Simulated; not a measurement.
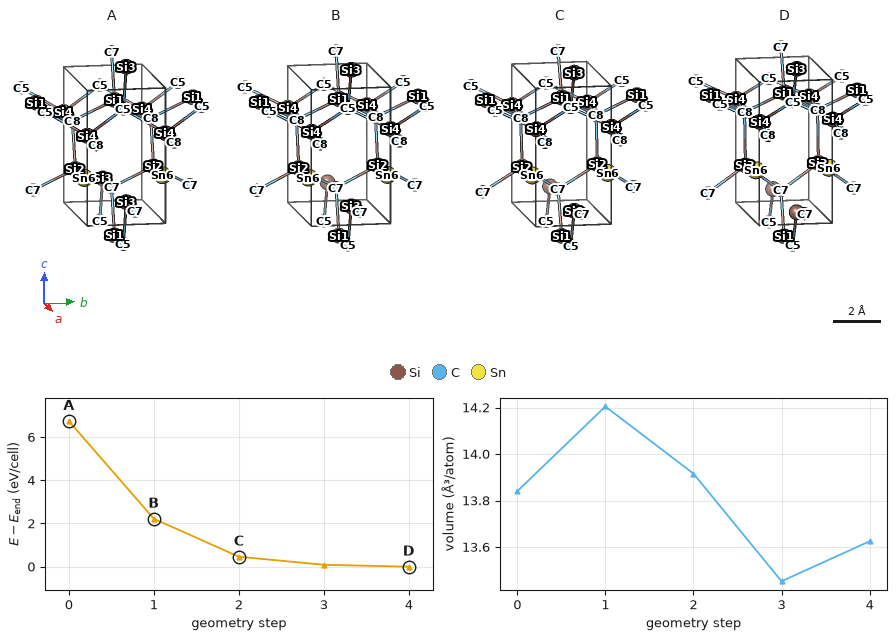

Frames of a relaxation of crystalline Si$_{4}$SnC$_{3}$ (set up in Pm), marked on the history of the run. The picture is a ball-and-stick view of the cell of the calculation, reduced to other axes, seen slightly off an axis. Lengths and directions refer to the drawn axes.

Case: 1 of 4 C sites taken by Sn, cell and atoms relaxed.

Theory: DFT PBE, scalar-relativistic, plane waves, PAW. Settings: plane-wave cutoff 420 eV; k-point mesh 10 × 6 × 6; occupations gaussian; smearing width 0.01 eV; no spin polarisation; cell and atoms relaxed; force threshold 0.015 eV/Å; at most 60 steps.

**Describe the path.**

The run was cut off at its time limit before it had confirmed the relaxation, so the last structure need not be the relaxed one. Si3 moves most relative to the cell: 0.53 Å along [1 0 −2]. Largest moves by element: Si 0.53 Å, C 0.20 Å, Sn 0.19 Å. The volume changes by −1.6 %, with a 5.568 → 5.547 Å (−0.4 %), b 3.388 → 3.159 Å (−6.8 %), c 5.869 → 6.220 Å (+6.0 %), β 90.0° → 89.6°. Some distances before and after: Si3–Si4 3.388 → 2.762 Å, Si3–Sn6 2.075 → 2.520 Å, Si2–Si3 3.403 → 2.999 Å, Si4–Sn6 2.075 → 2.458 Å. Bond angles that change, for instance: C5–Si3–C7 109.5° → 129.2°, C7–Si2–C8 109.4° → 125.5°, Si3–C5–Si4 109.4° → 94.3°. The space group stays Pm (No. 6). The energy falls by 6.742 eV per cell of the calculation in 4 geometry steps. Largest force component: 11 eV/Å at the start, 0.41 eV/Å at the end. The pressure goes from 19.05 to 0.72 GPa. From step 0 to 1: Si3 moves most (0.20 Å), volume +2.6 %, energy −4.524 eV per cell of the calculation. From step 1 to 2: Si atoms move most (0.19 Å), volume −2.0 %, energy −1.757 eV per cell of the calculation. From step 2 to 4: Si3 moves most (0.14 Å), volume −2.1 %, energy −0.461 eV per cell of the calculation.

Timing: the PBE cell relaxation behind this (8 atoms in its input) was stopped at its time limit after 6.9 min of wall time on one thread of AMD EPYC 7R43 (Zen 3), with a peak memory of 0.62 GiB. Command: `dft run input.yaml --threads 1 --pin off --max-ram 2560MiB --backend cpu --events-out ev --progress --plain --runs-dir out`. The host was shared with other jobs. The program was a development build.
